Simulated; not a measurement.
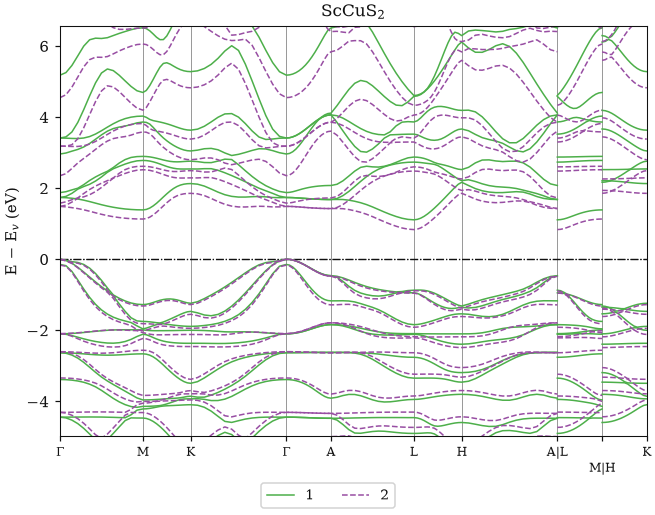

Band structures of ScCuS$_{2}$, space group P3m1, 4 atoms in the cell, by two methods on the same cell. Each is counted from its own valence-band top.

**Which curve is which? The methods: r2SCAN, PBEsol.**

1 is r2SCAN; 2 is PBEsol. r2SCAN gives a gap of 1.11 eV along the path and PBEsol gives a gap of 0.83 eV along the path.

Settings. r2SCAN: DFT r2SCAN, scalar-relativistic, plane waves, PAW, spin-polarised, 9×9×6 k mesh, 500 eV cutoff, Gaussian smearing of 0.02 eV. PBEsol: DFT PBEsol, scalar-relativistic, plane waves, PAW, no spin polarisation, 9×9×6 k mesh, 420 eV cutoff, Gaussian smearing of 0.02 eV.

The run may have settled in a state above the lowest, so this need not be the ground state. Some starting moments didn't survive the run.

Wall-clock times with 4 atoms in the input: PBEsol single point, 1.8 min; r2SCAN single point, 5.2 min. They ran on one thread of Arm Neoverse V1. This isn't a like-for-like benchmark. The hosts were shared, so the times are rough. The program was a development build.
